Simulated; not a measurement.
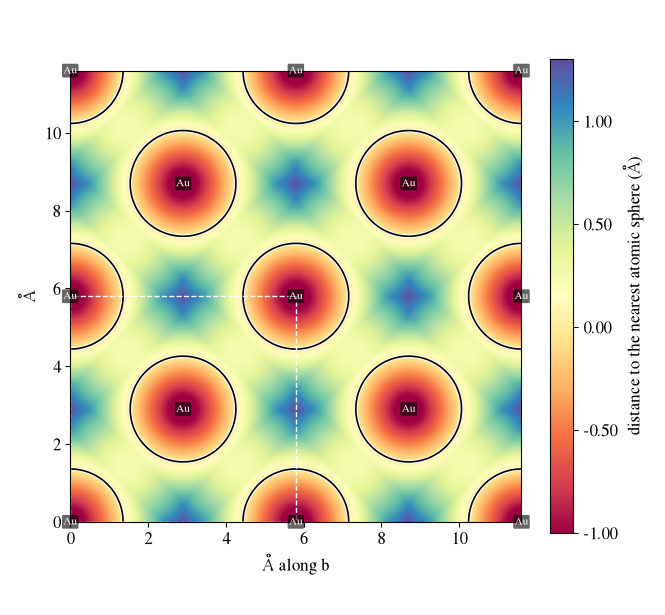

Map of the distance to the nearest atomic sphere in Ga₂Au in space group Fm-3m, computed on the section x = 0.000 (parallel to b and c; the dashed line is one cell). The black line marks the spheres' surfaces; positive values are empty space; unlabelled circles belong to atoms above or below the section.

The atoms' radii are covalent radii (Cordero): Au 1.36 Å, Ga 1.22 Å.

Origin of the cell: the geometry relaxed (final pressure about 20 GPa) with DFT, PAW plane waves, r2scan.

```yaml
crystal:
  lattice:
    - [5.80114, 0.00000, 0.00000]
    - [0.00000, 5.80114, 0.00000]
    - [0.00000, 0.00000, 5.80114]
  atoms:
    - { symbol: Au, position: [0.00000, 0.00000, 0.00000] }
    - { symbol: Ga, position: [0.25000, 0.75000, 0.75000] }
    - { symbol: Ga, position: [0.25000, 0.25000, 0.75000] }
    - { symbol: Au, position: [0.00000, 0.50000, 0.50000] }
    - { symbol: Ga, position: [0.25000, 0.25000, 0.25000] }
    - { symbol: Ga, position: [0.25000, 0.75000, 0.25000] }
    - { symbol: Au, position: [0.50000, 0.00000, 0.50000] }
    - { symbol: Ga, position: [0.75000, 0.75000, 0.25000] }
    - { symbol: Ga, position: [0.75000, 0.25000, 0.25000] }
    - { symbol: Au, position: [0.50000, 0.50000, 0.00000] }
    - { symbol: Ga, position: [0.75000, 0.25000, 0.75000] }
    - { symbol: Ga, position: [0.75000, 0.75000, 0.75000] }
```

> Where is the largest hole in this section, and how large is it?

At 0.000, 0.000, 0.500 (fractional), where the distance reaches 1.29 Å; it is enclosed by 8 Ga (then 6 Au) in a cubic arrangement. It is the largest hole of the crystal.

> How much of the crystal lies outside the spheres?

About 47 % of the cell's volume, and 65 % of this section's area.

> What can pass through?

The largest sphere that fits anywhere has a diameter of 2.58 Å; the largest that can travel through the crystal, about 0.6 Å.

Timing: the run behind this (3 atoms in its input) needed 88 s of wall time on 2 threads (processor not recorded). Command: `dft run input.yaml --threads 2 --pin off --max-ram 2560MiB --backend cpu --events-out ev --progress --plain --runs-dir out`. The program was a development build.
